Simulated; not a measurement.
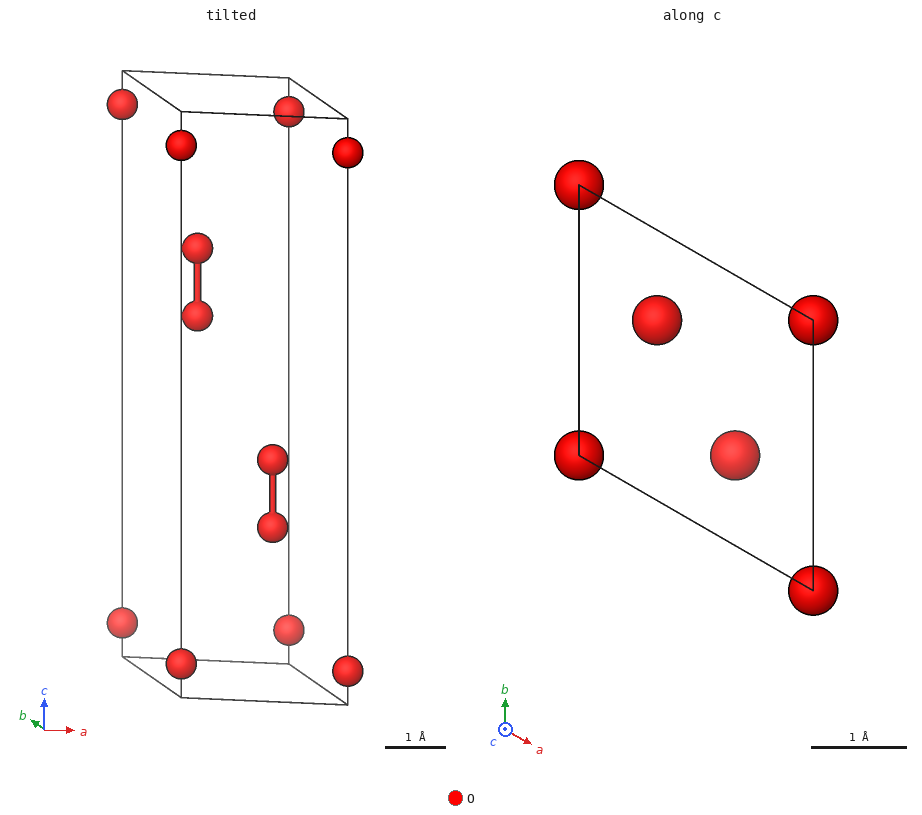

The crystal in a ball-and-stick representation, seen slightly off an axis and along the c axis. The frame is the conventional unit cell; atoms at its boundary are shown with their periodic copies.

Connected in the drawing: O–O up to 1.53 Å (cut-off distances).

**How many atoms does the box hold, once sharing is allowed for?**

6 (oxygen), counting shared atoms by their share.

**What are the crystal system and the lattice centring?**

Rhombohedral (trigonal R) lattice; the crystal system is trigonal.

**What is the coordination of O?**

One O at about 1.2 Å.

Provenance: a structure as deposited in the Crystallography Open Database. Earlier steps of the study, as a rule a relaxation of our own, may have changed the cell and positions, so they can lie some per cent off the listed ones. It was run through an electronic-structure code as a DFT input.

At this level of theory the run's own cell isn't at rest (force components up to 1.9 eV/Å), so its distances can differ from those at equilibrium, the more so the softer the solid.

The run behind this (2 atoms in its input) took 2.3 s of wall time on one thread of AMD EPYC 9R45 (Zen 5), with a peak memory of 0.48 GiB. The command was `dft run input.yaml --threads 1 --pin off --max-ram 2048MiB --backend cpu --events-out ev --progress --plain --runs-dir out`. The host was shared with other jobs. The program was a development build.
